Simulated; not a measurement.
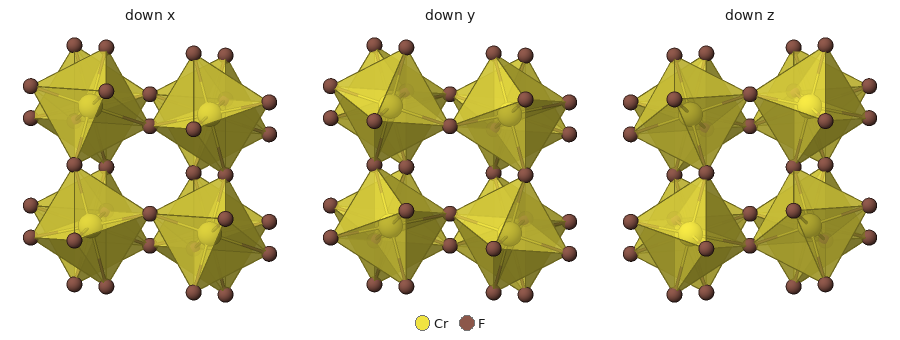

Blocks of 2 × 2 × 2 octahedra, seen down the three pseudocubic axes x, y and z (centre-to-centre directions).

CrF3. Coordinates: the input geometry of an electronic-structure calculation (not necessarily at equilibrium).

Which atoms centre the octahedra, which link them, and which fill the cavities?

Answer. Cr at the centres, F at the shared corners, nothing in the cavities: a perovskite-type framework of corner-sharing octahedra with the large cavities empty (ReO3 type).

How are the octahedra tilted about each axis, and what is the Glazer symbol?

Answer. About x: out of phase, 14.4°; about y: out of phase, 14.4°; about z: out of phase, 14.4°. Glazer symbol a⁻a⁻a⁻ (angles are the components of the best-fitting rigid rotation, averaged over the octahedra).

What are the Cr–F–Cr angles?

Answer. Cr–F–Cr angles along x: 140.0°; along y: 140.0°; along z: 140.0°.

Which space group does the whole structure have?

Answer. R-3c (No. 167).

The run behind this (8 atoms in its input) took 13 s (wall time) on 2 threads (processor not recorded). The program was a development build.
